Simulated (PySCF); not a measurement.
Density-of-states run of NbB₂ (part 2 of 3)

NbB₂ (P6/mmm, 3 atoms in the cell); Kohn-Sham DFT of a periodic cell in Gaussian orbitals, PBEsol, DZVP-MOLOPT-SR/GTH-PBE, no spin polarisation (PySCF 2.14.0); 10×10×8 k-mesh, fermi-dirac of 0.05 eV. The structure derives from an entry of the Crystallography Open Database.

Geometry of the input (Å; fractional positions):
```
3.0860  0.0000  0.0000
-1.5430  2.6726  0.0000
0.0000  0.0000  3.3060
Nb 0.0000  0.0000  0.0000
B  0.6667  0.3333  0.5000
B  0.3333  0.6667  0.5000
```

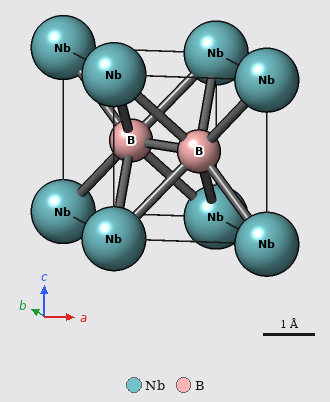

Figure 1. The structure as given in the input (ball-and-stick view of the cell of the calculation, seen slightly off an axis). An atom can appear more than once, as a periodic image.

Output, continued
```
k  0.6000  0.4000  0.8750   -38.268 -13.646 -13.366 -13.101 7.430 9.988 13.978 14.266 14.566 19.815 19.969 21.530 22.136 25.610 26.240
k  0.7000  0.3000  0.0000   -38.294 -13.465 -13.351 -13.062 6.211 11.504 14.117 14.721 14.903 19.553 20.103 20.860 21.431 25.184 25.737
k  0.7000  0.3000  0.5000   -38.272 -13.696 -13.413 -13.024 7.174 12.101 12.350 13.307 15.261 20.028 20.499 20.966 22.418 26.231 26.524
k  0.7000  0.3000  0.6250   -38.275 -13.647 -13.420 -13.030 7.062 11.528 13.100 13.483 15.262 19.557 19.805 22.117 22.533 25.041 27.039
k  0.7000  0.3000  0.7500   -38.283 -13.527 -13.437 -13.043 6.739 11.295 13.735 13.946 15.210 19.151 19.465 22.331 23.095 23.815 26.852
k  0.7000  0.3000  0.8750   -38.291 -13.459 -13.401 -13.057 6.371 11.405 14.028 14.476 15.021 19.396 19.650 21.481 21.955 24.883 25.966
k  0.7000  0.7000  0.0000   -38.252 -13.557 -13.408 -13.288 9.040 10.046 10.774 14.566 15.661 18.670 18.684 20.770 25.916 26.463 29.221
k  0.7000  0.7000  0.5000   -38.231 -13.611 -13.501 -13.357 8.216 9.175 12.678 14.421 14.558 21.159 23.316 23.420 23.955 24.829 25.314
k  0.7000  0.7000  0.6250   -38.234 -13.565 -13.509 -13.364 8.356 9.299 12.274 14.493 14.580 20.935 22.451 22.850 24.493 24.576 26.122
k  0.7000  0.7000  0.7500   -38.242 -13.529 -13.452 -13.383 8.694 9.606 11.476 14.580 14.756 20.173 21.265 21.421 24.914 25.153 27.956
k  0.7000  0.7000  0.8750   -38.249 -13.549 -13.401 -13.337 8.976 9.917 10.909 14.566 15.266 19.140 19.543 20.920 25.569 25.970 29.441
k  0.8000  0.2000  0.0000   -38.322 -13.393 -13.223 -13.006 5.310 12.870 14.704 14.718 14.961 19.849 20.012 20.771 21.508 24.873 25.181
k  0.8000  0.2000  0.5000   -38.300 -13.753 -13.180 -12.971 7.016 11.331 13.557 14.214 16.038 18.825 19.868 20.033 20.683 25.723 27.331
k  0.8000  0.2000  0.6250   -38.303 -13.702 -13.186 -12.976 6.710 11.682 13.513 14.318 16.125 18.599 19.123 20.891 21.167 25.614 26.700
k  0.8000  0.2000  0.7500   -38.311 -13.576 -13.201 -12.989 6.073 12.442 13.479 14.531 16.071 18.524 18.873 21.835 21.887 24.684 25.977
k  0.8000  0.2000  0.8750   -38.319 -13.447 -13.217 -13.001 5.522 12.852 13.968 14.671 15.568 19.070 19.477 21.591 22.078 24.129 25.716
k  0.8000  0.6000  0.0000   -38.255 -13.634 -13.300 -13.292 8.957 9.314 11.837 14.125 16.508 17.133 20.009 21.226 24.276 27.271 27.946
k  0.8000  0.6000  0.5000   -38.234 -13.616 -13.575 -13.252 7.895 9.678 12.666 13.829 14.994 21.151 22.868 23.142 24.037 25.064 26.021
k  0.8000  0.6000  0.6250   -38.237 -13.584 -13.570 -13.259 8.067 9.655 12.360 14.082 14.901 20.839 22.228 22.810 24.190 24.551 26.729
k  0.8000  0.6000  0.7500   -38.244 -13.605 -13.457 -13.276 8.522 9.469 11.984 14.592 14.641 20.066 21.184 21.776 23.827 25.405 28.377
k  0.8000  0.6000  0.8750   -38.252 -13.626 -13.341 -13.293 9.057 9.128 11.856 14.302 15.442 18.535 20.333 21.314 24.051 26.397 28.538
k  0.8000  0.7000  0.0000   -38.262 -13.600 -13.303 -13.260 7.855 10.400 12.104 14.088 16.910 17.129 19.058 22.013 24.348 26.280 27.059
k  0.8000  0.7000  0.5000   -38.241 -13.631 -13.543 -13.214 7.670 10.173 12.773 13.807 14.671 20.954 22.247 22.582 24.083 25.742 26.220
k  0.8000  0.7000  0.6250   -38.244 -13.585 -13.551 -13.221 7.756 10.199 12.418 14.096 14.714 20.430 21.915 22.615 24.219 24.650 27.124
k  0.8000  0.7000  0.7500   -38.251 -13.572 -13.469 -13.237 7.901 10.233 12.052 14.356 14.983 19.293 21.644 21.772 23.869 24.761 28.087
k  0.8000  0.7000  0.8750   -38.259 -13.592 -13.352 -13.253 7.904 10.321 12.030 14.224 15.819 18.131 19.954 21.915 24.066 25.574 28.028
Mulliken charges [ 0.00957 -0.00478 -0.00478]

WARN: Occupied band above Fermi level:
k=99, mo_e=[-1.406938 -0.502204 -0.489563 -0.478877  0.254866  0.44126   0.466143
  0.506011  0.572131  0.694307  0.738209  0.780213  0.824393  0.945661
  0.988216  1.0298    1.133242  1.179798  1.268881  1.359788  1.378281
  1.549499  1.583767  1.742024  1.778068  1.818873  1.850405  1.905729
  1.927824  2.011958  2.068316  2.190194  2.210566  2.283137  2.377418
  2.392213  2.538115  2.585563  2.625193  2.784028  2.862227  2.929138
  2.998882  3.089103  3.146415  3.281779  3.513307  3.990195  3.997197
  6.419621  6.440193 18.945262], mo_occ=[2.      2.      2.      2.      2.      2.      2.      2.      2.
 1.07019 0.      0.      0.      0.      0.      0.      0.      0.
 0.      0.      0.      0.      0.      0.      0.      0.      0.
 0.      0.      0.      0.      0.      0.      0.      0.      0.
 0.      0.      0.      0.      0.      0.      0.      0.      0.
 0.      0.      0.      0.      0.      0.      0.     ]

WARN: Occupied band above Fermi level:
k=101, mo_e=[-1.406938 -0.502204 -0.489563 -0.478877  0.254866  0.44126   0.466143
  0.506011  0.572131  0.694307  0.738209  0.780213  0.824393  0.945661
  0.988216  1.0298    1.133242  1.179798  1.268881  1.359788  1.378281
  1.549499  1.583767  1.742024  1.778068  1.818873  1.850405  1.905729
  1.927824  2.011958  2.068316  2.190194  2.210566  2.283137  2.377418
  2.392213  2.538115  2.585563  2.625193  2.784028  2.862227  2.929138
  2.998882  3.089103  3.146415  3.281779  3.513307  3.990195  3.997197
  6.419621  6.440193 18.945262], mo_occ=[2.      2.      2.      2.      2.      2.      2.      2.      2.
 1.07019 0.      0.      0.      0.      0.      0.      0.      0.
 0.      0.      0.      0.      0.      0.      0.      0.      0.
 0.      0.      0.      0.      0.      0.      0.      0.      0.
 0.      0.      0.      0.      0.      0.      0.      0.      0.
 0.      0.      0.      0.      0.      0.      0.     ]

WARN: Occupied band above Fermi level:
k=139, mo_e=[-1.406938 -0.502204 -0.489563 -0.478877  0.254866  0.44126   0.466143
  0.506011  0.572131  0.694307  0.738209  0.780213  0.824393  0.945661
  0.988216  1.0298    1.133242  1.179798  1.268881  1.359788  1.378281
  1.549499  1.583767  1.742024  1.778068  1.818873  1.850405  1.905729
  1.927824  2.011958  2.068316  2.190194  2.210566  2.283137  2.377418
  2.392213  2.538115  2.585563  2.625193  2.784028  2.862227  2.929138
  2.998882  3.089103  3.146415  3.281779  3.513307  3.990195  3.997197
  6.419621  6.440193 18.945262], mo_occ=[2.      2.      2.      2.      2.      2.      2.      2.      2.
 1.07019 0.      0.      0.      0.      0.      0.      0.      0.
 0.      0.      0.      0.      0.      0.      0.      0.      0.
 0.      0.      0.      0.      0.      0.      0.      0.      0.
 0.      0.      0.      0.      0.      0.      0.      0.      0.
 0.      0.      0.      0.      0.      0.      0.     ]

WARN: Occupied band above Fermi level:
k=141, mo_e=[-1.406938 -0.502204 -0.489563 -0.478877  0.254866  0.44126   0.466143
  0.506011  0.572131  0.694307  0.738209  0.780213  0.824393  0.945661
  0.988216  1.0298    1.133242  1.179798  1.268881  1.359788  1.378281
  1.549499  1.583767  1.742024  1.778068  1.818873  1.850405  1.905729
  1.927824  2.011958  2.068316  2.190194  2.210566  2.283137  2.377418
  2.392213  2.538115  2.585563  2.625193  2.784028  2.862227  2.929138
  2.998882  3.089103  3.146415  3.281779  3.513307  3.990195  3.997197
  6.419621  6.440193 18.945262], mo_occ=[2.      2.      2.      2.      2.      2.      2.      2.      2.
 1.07019 0.      0.      0.      0.      0.      0.      0.      0.
 0.      0.      0.      0.      0.      0.      0.      0.      0.
 0.      0.      0.      0.      0.      0.      0.      0.      0.
 0.      0.      0.      0.      0.      0.      0.      0.      0.
 0.      0.      0.      0.      0.      0.      0.     ]

WARN: Occupied band above Fermi level:
k=171, mo_e=[-1.406938 -0.502204 -0.489563 -0.478877  0.254866  0.44126   0.466143
  0.506011  0.572131  0.694307  0.738209  0.780213  0.824393  0.945661
  0.988216  1.0298    1.133242  1.179798  1.268881  1.359788  1.378281
  1.549499  1.583767  1.742024  1.778068  1.818873  1.850405  1.905729
  1.927824  2.011958  2.068316  2.190194  2.210566  2.283137  2.377418
  2.392213  2.538115  2.585563  2.625193  2.784028  2.862227  2.929138
  2.998882  3.089103  3.146415  3.281779  3.513307  3.990195  3.997197
  6.419621  6.440193 18.945262], mo_occ=[2.      2.      2.      2.      2.      2.      2.      2.      2.
 1.07019 0.      0.      0.      0.      0.      0.      0.      0.
 0.      0.      0.      0.      0.      0.      0.      0.      0.
 0.      0.      0.      0.      0.      0.      0.      0.      0.
 0.      0.      0.      0.      0.      0.      0.      0.      0.
 0.      0.      0.      0.      0.      0.      0.     ]

WARN: Occupied band above Fermi level:
k=173, mo_e=[-1.406938 -0.502204 -0.489563 -0.478877  0.254866  0.44126   0.466143
  0.506011  0.572131  0.694307  0.738209  0.780213  0.824393  0.945661
  0.988216  1.0298    1.133242  1.179798  1.268881  1.359788  1.378281
  1.549499  1.583767  1.742024  1.778068  1.818873  1.850405  1.905729
  1.927824  2.011958  2.068316  2.190194  2.210566  2.283137  2.377418
  2.392213  2.538115  2.585563  2.625193  2.784028  2.862227  2.929138
  2.998882  3.089103  3.146415  3.281779  3.513307  3.990195  3.997197
  6.419621  6.440193 18.945262], mo_occ=[2.      2.      2.      2.      2.      2.      2.      2.      2.
 1.07019 0.      0.      0.      0.      0.      0.      0.      0.
 0.      0.      0.      0.      0.      0.      0.      0.      0.
 0.      0.      0.      0.      0.      0.      0.      0.      0.
 0.      0.      0.      0.      0.      0.      0.      0.      0.
 0.      0.      0.      0.      0.      0.      0.     ]

WARN: Occupied band above Fermi level:
k=219, mo_e=[-1.406938 -0.502204 -0.489563 -0.478877  0.254866  0.44126   0.466143
  0.506011  0.572131  0.694307  0.738209  0.780213  0.824393  0.945661
  0.988216  1.0298    1.133242  1.179798  1.268881  1.359788  1.378281
  1.549499  1.583767  1.742024  1.778068  1.818873  1.850405  1.905729
  1.927824  2.011958  2.068316  2.190194  2.210566  2.283137  2.377418
  2.392213  2.538115  2.585563  2.625193  2.784028  2.862227  2.929138
  2.998882  3.089103  3.146415  3.281779  3.513307  3.990195  3.997197
  6.419621  6.440193 18.945262], mo_occ=[2.      2.      2.      2.      2.      2.      2.      2.      2.
 1.07019 0.      0.      0.      0.      0.      0.      0.      0.
 0.      0.      0.      0.      0.      0.      0.      0.      0.
 0.      0.      0.      0.      0.      0.      0.      0.      0.
 0.      0.      0.      0.      0.      0.      0.      0.      0.
 0.      0.      0.      0.      0.      0.      0.     ]

WARN: Occupied band above Fermi level:
k=221, mo_e=[-1.406938 -0.502204 -0.489563 -0.478877  0.254866  0.44126   0.466143
  0.506011  0.572131  0.694307  0.738209  0.780213  0.824393  0.945661
  0.988216  1.0298    1.133242  1.179798  1.268881  1.359788  1.378281
  1.549499  1.583767  1.742024  1.778068  1.818873  1.850405  1.905729
  1.927824  2.011958  2.068316  2.190194  2.210566  2.283137  2.377418
  2.392213  2.538115  2.585563  2.625193  2.784028  2.862227  2.929138
  2.998882  3.089103  3.146415  3.281779  3.513307  3.990195  3.997197
  6.419621  6.440193 18.945262], mo_occ=[2.      2.      2.      2.      2.      2.      2.      2.      2.
 1.07019 0.      0.      0.      0.      0.      0.      0.      0.
 0.      0.      0.      0.      0.      0.      0.      0.      0.
 0.      0.      0.      0.      0.      0.      0.      0.      0.
 0.      0.      0.      0.      0.      0.      0.      0.      0.
 0.      0.      0.      0.      0.      0.      0.     ]

WARN: Occupied band above Fermi level:
k=307, mo_e=[-1.406938 -0.502204 -0.489563 -0.478877  0.254866  0.44126   0.466143
  0.506011  0.572131  0.694307  0.738209  0.780213  0.824393  0.945661
  0.988216  1.0298    1.133242  1.179798  1.268881  1.359788  1.378281
  1.549499  1.583767  1.742024  1.778068  1.818873  1.850405  1.905729
  1.927824  2.011958  2.068316  2.190194  2.210566  2.283137  2.377418
  2.392213  2.538115  2.585563  2.625193  2.784028  2.862227  2.929138
  2.998882  3.089103  3.146415  3.281779  3.513307  3.990195  3.997197
  6.419621  6.440193 18.945262], mo_occ=[2.      2.      2.      2.      2.      2.      2.      2.      2.
 1.07019 0.      0.      0.      0.      0.      0.      0.      0.
 0.      0.      0.      0.      0.      0.      0.      0.      0.
 0.      0.      0.      0.      0.      0.      0.      0.      0.
 0.      0.      0.      0.      0.      0.      0.      0.      0.
 0.      0.      0.      0.      0.      0.      0.     ]

WARN: Occupied band above Fermi level:
k=309, mo_e=[-1.406938 -0.502204 -0.489563 -0.478877  0.254866  0.44126   0.466143
  0.506011  0.572131  0.694307  0.738209  0.780213  0.824393  0.945661
  0.988216  1.0298    1.133242  1.179798  1.268881  1.359788  1.378281
  1.549499  1.583767  1.742024  1.778068  1.818873  1.850405  1.905729
  1.927824  2.011958  2.068316  2.190194  2.210566  2.283137  2.377418
  2.392213  2.538115  2.585563  2.625193  2.784028  2.862227  2.929138
  2.998882  3.089103  3.146415  3.281779  3.513307  3.990195  3.997197
  6.419621  6.440193 18.945262], mo_occ=[2.      2.      2.      2.      2.      2.      2.      2.      2.
 1.07019 0.      0.      0.      0.      0.      0.      0.      0.
 0.      0.      0.      0.      0.      0.      0.      0.      0.
 0.      0.      0.      0.      0.      0.      0.      0.      0.
 0.      0.      0.      0.      0.      0.      0.      0.      0.
 0.      0.      0.      0.      0.      0.      0.     ]

WARN: Occupied band above Fermi level:
k=315, mo_e=[-1.406938 -0.502204 -0.489563 -0.478877  0.254866  0.44126   0.466143
  0.506011  0.572131  0.694307  0.738209  0.780213  0.824393  0.945661
  0.988216  1.0298    1.133242  1.179798  1.268881  1.359788  1.378281
  1.549499  1.583767  1.742024  1.778068  1.818873  1.850405  1.905729
  1.927824  2.011958  2.068316  2.190194  2.210566  2.283137  2.377418
  2.392213  2.538115  2.585563  2.625193  2.784028  2.862227  2.929138
  2.998882  3.089103  3.146415  3.281779  3.513307  3.990195  3.997197
  6.419621  6.440193 18.945262], mo_occ=[2.      2.      2.      2.      2.      2.      2.      2.      2.
 1.07019 0.      0.      0.      0.      0.      0.      0.      0.
 0.      0.      0.      0.      0.      0.      0.      0.      0.
 0.      0.      0.      0.      0.      0.      0.      0.      0.
 0.      0.      0.      0.      0.      0.      0.      0.      0.
 0.      0.      0.      0.      0.      0.      0.     ]

WARN: Occupied band above Fermi level:
k=317, mo_e=[-1.406938 -0.502204 -0.489563 -0.478877  0.254866  0.44126   0.466143
  0.506011  0.572131  0.694307  0.738209  0.780213  0.824393  0.945661
  0.988216  1.0298    1.133242  1.179798  1.268881  1.359788  1.378281
  1.549499  1.583767  1.742024  1.778068  1.818873  1.850405  1.905729
  1.927824  2.011958  2.068316  2.190194  2.210566  2.283137  2.377418
  2.392213  2.538115  2.585563  2.625193  2.784028  2.862227  2.929138
  2.998882  3.089103  3.146415  3.281779  3.513307  3.990195  3.997197
  6.419621  6.440193 18.945262], mo_occ=[2.      2.      2.      2.      2.      2.      2.      2.      2.
 1.07019 0.      0.      0.      0.      0.      0.      0.      0.
 0.      0.      0.      0.      0.      0.      0.      0.      0.
 0.      0.      0.      0.      0.      0.      0.      0.      0.
 0.      0.      0.      0.      0.      0.      0.      0.      0.
 0.      0.      0.      0.      0.      0.      0.     ]
```

A run of the PySCF calculation behind this (3 atoms in its input) took 13 min of wall time on 4 threads of Intel Xeon at 2.5 GHz (Skylake/Cascade Lake). The host was shared with other jobs.
